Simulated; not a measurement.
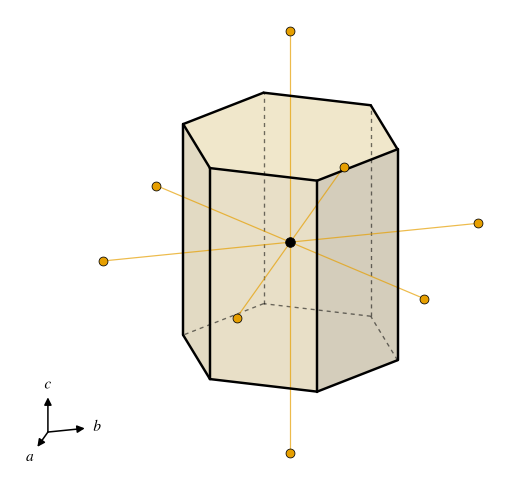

Crystal: SrGaSiH, a calculation's input that goes back to an entry of the Crystallography Open Database (an earlier step may have relaxed or displaced it). The Wigner–Seitz cell of the crystal's lattice, with lines to the lattice points that define its faces. The drawing is computed from the coordinates (standard cell, symmetry found to 0.002 Å).

a = 4.166 Å, b = 4.166 Å, c = 4.979 Å, α = 90.00°, β = 90.00°, γ = 120.00°; space group P3m1 (No. 156).

**What is the cell's combinatorial type?**

A hexagonal prism: 8 faces (6 with 4 edges, 2 with 6 edges), 18 edges, 12 vertices. Its volume is that of the primitive cell, 74.8 Å³.

**Which lattice vectors do the faces bisect?**

| example | length (Å) | faces | edges of each | area (Å²) |
| --- | --- | --- | --- | --- |
| a + b | 4.17 | 6 | 4 | 12.0 |
| c | 4.98 | 2 | 6 | 15.0 |

Time and hardware: the HSE06 single point behind this (4 atoms in its input) took 16 s of wall time on 4 threads of Arm Neoverse V1. The host was shared with other jobs. The program was a development build.
